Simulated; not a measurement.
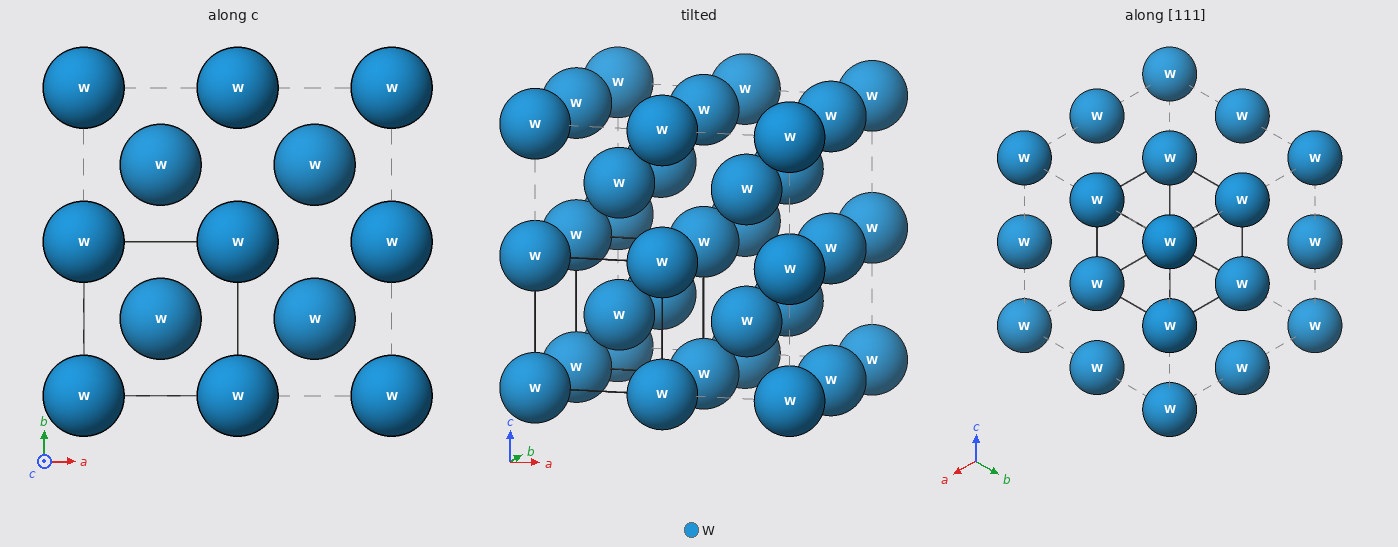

Structure drawing (spheres-only), viewed along the c axis, slightly off an axis and along [111]. A 2×2×2 array of cells is drawn; the conventional unit cell has the solid edges.

What structure is drawn here?

The element is tungsten. Space group Im-3m (No. 229), lattice body-centred cubic. Type of structure: body-centred cubic (W type). The cell holds two atoms. W is linked to eight W in a cubic arrangement. Some metal-metal contacts may not be counted.

The model was built from a structure listed in the Materials Project. Later steps of the study changed the cell or its atoms. It went into a calculation with the program.

At this level of theory the cell isn't at rest (compressed, at 10 GPa), so its distances can differ from those at equilibrium, the more so the softer the solid.

Run time: the PBEsol single point behind this (2 atoms in its input) took 3.1 s of wall time on one thread of AMD EPYC 7R43 (Zen 3), with a peak memory of 0.41 GiB. The host was shared, so the time is rough. The program was a development build.
